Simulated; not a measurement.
Given this structure:

```
K Sb S
1.0
     7.75594    0.00000    0.00000
     0.00000    7.75594    0.00000
     0.00000    0.00000    7.75594
K Sb S
6 2 8
Direct
  0.00000 0.50000 0.00000
  0.50000 0.00000 0.00000
  0.00000 0.00000 0.50000
  0.50000 0.00000 0.50000
  0.00000 0.50000 0.50000
  0.50000 0.50000 0.00000
  0.00000 0.00000 0.00000
  0.50000 0.50000 0.50000
  0.32438 0.32438 0.32438
  0.67562 0.32438 0.67562
  0.32438 0.67562 0.67562
  0.17562 0.17562 0.82438
  0.82438 0.82438 0.82438
  0.17562 0.82438 0.17562
  0.82438 0.17562 0.17562
  0.67562 0.67562 0.32438
```

Describe what this structure looks like.

The structure is one of K3SbS4. The atoms follow space group I-43m (No. 217); the Bravais lattice is body-centred cubic. In the cell are 6 K, 2 Sb, 8 S, which makes 2 formula units. K is linked to eight S at 3.17 to 3.81 Å. Around each Sb lie four S in a tetrahedral arrangement at 2.36 Å. S is linked to six K and one Sb (3.17 to 3.81 Å to K, 2.36 Å to Sb). With all bonds counted the structure is a three-dimensional framework. Leaving out the bonds to K, what remains is separate SbS4 groups.

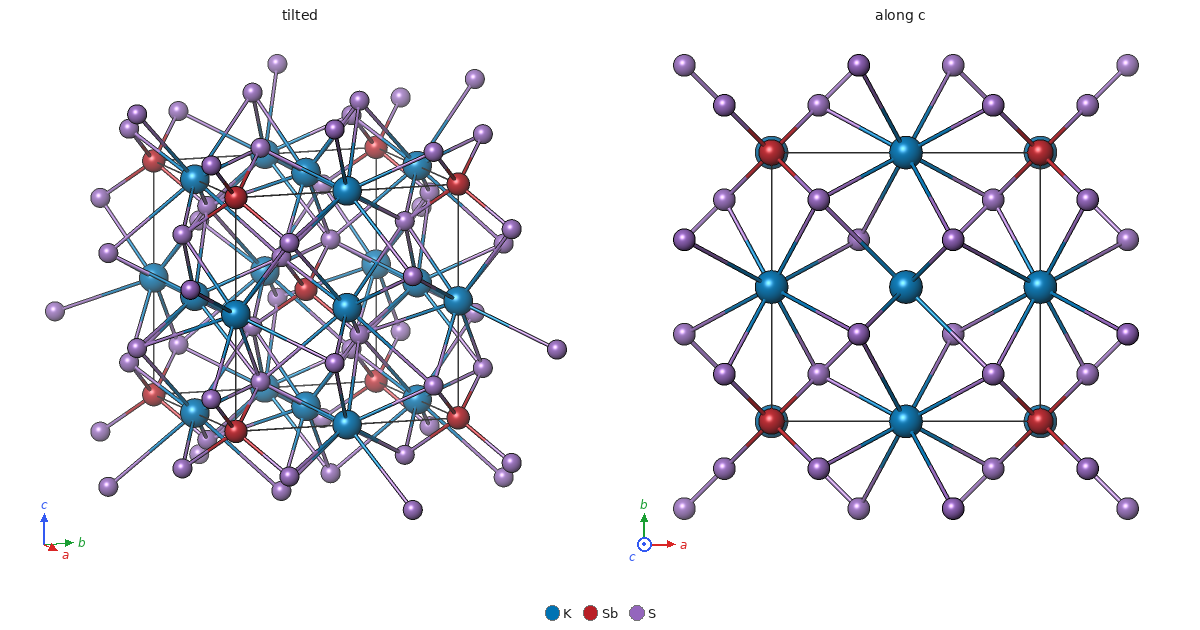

The image is a ball-and-stick drawing of a crystal, viewed slightly off an axis and along the c axis. Thin lines show the conventional unit cell, with boundary atoms drawn in all their periodic places. A few atoms beyond the faces are included. Colours: potassium blue, antimony red, sulfur purple.

Origin of the cell: a structure listed in the Materials Project. Earlier steps of the study may have refined or changed the cell and positions. A calculation with the program used it as input.

Cost: the PBE single point behind this (16 atoms in its input) took 7.5 s on 4 threads of Arm Neoverse N1. Command: `dft run input.yaml --threads 4 --pin off --max-ram 5120MiB --backend cpu --events-out ev --progress --plain --runs-dir out`. The host was shared, so the time is rough. The program was a development build.
